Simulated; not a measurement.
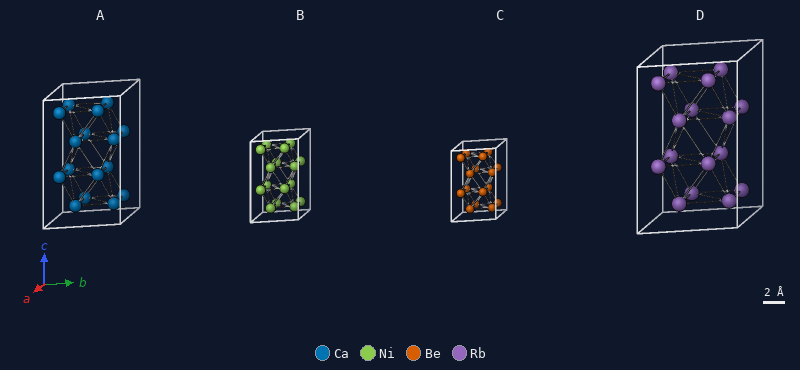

One structure type (space group P6_3/mmc for the parent) with different elements on its sites, each relaxed in cell and atoms to zero pressure (within 0.1 GPa). A ball-and-stick model of the cell of the calculation, repeated to show the pattern, seen slightly off an axis.

These are results of DFT r2SCAN, scalar-relativistic, plane waves, PAW, not measurements. Set-up: plane-wave cutoff 500 eV; occupations gaussian; smearing width 0.1 eV. The k-mesh is chosen for each cell (12×12×6, 18×18×10, 24×24×12). Spin polarisation is switched on in some of the runs only.

### Give the formulas, and rank the crystals by volume per atom, smallest first.

C = Be (7.9 Å³), B = Ni (10.6 Å³), A = Ca (43.4 Å³), D = Rb (95.0 Å³).

Run times: 4 of the runs behind this (r2SCAN cell relaxation; inputs of 2 atoms) took 19 s to 3.7 min of wall time each, on one thread of Arm Neoverse V1. The hosts were shared, and the program was a development build.
